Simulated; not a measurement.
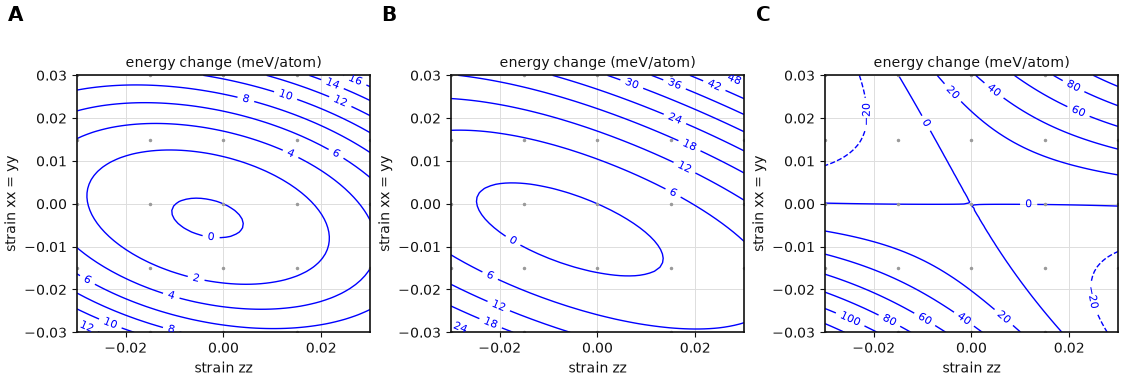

Each panel shows the map of the energy change over strain zz and strain xx = yy for one of these solids: Li₂Se, Fm-3m (No. 225), 18.0 Å³/atom; ScCu, Pm-3m (No. 221), 17.3 Å³/atom; W, Fm-3m (No. 225), 16.2 Å³/atom.

Calculation: biaxial strain in the xy plane and strain along z of a crystal, fractional coordinates fixed, by plane-wave density functional theory with PAW datasets, free energies less that of the undisturbed cell, pressure positive in compression. Level: r2SCAN, no spin polarisation.

### Which panel belongs to which solid?

A is Li₂Se (energy change from 0.00 meV/atom to 17.77 meV/atom); B is ScCu (energy change from −1.09 meV/atom to 51.72 meV/atom); C is W (energy change from −37 meV/atom to 132 meV/atom).

For Li₂Se, limits of the calculation: reference crystal is not relaxed.

For ScCu, limits of the calculation: reference crystal is not relaxed.

Cost: 75 of the runs behind this (r2SCAN single point) took 2.4 to 23 s of wall time each (median 8.6 s), on 1 to 2 threads of various AMD EPYC, Arm Neoverse and Intel Xeon processors. The hosts were shared with other jobs. The program was a development build.
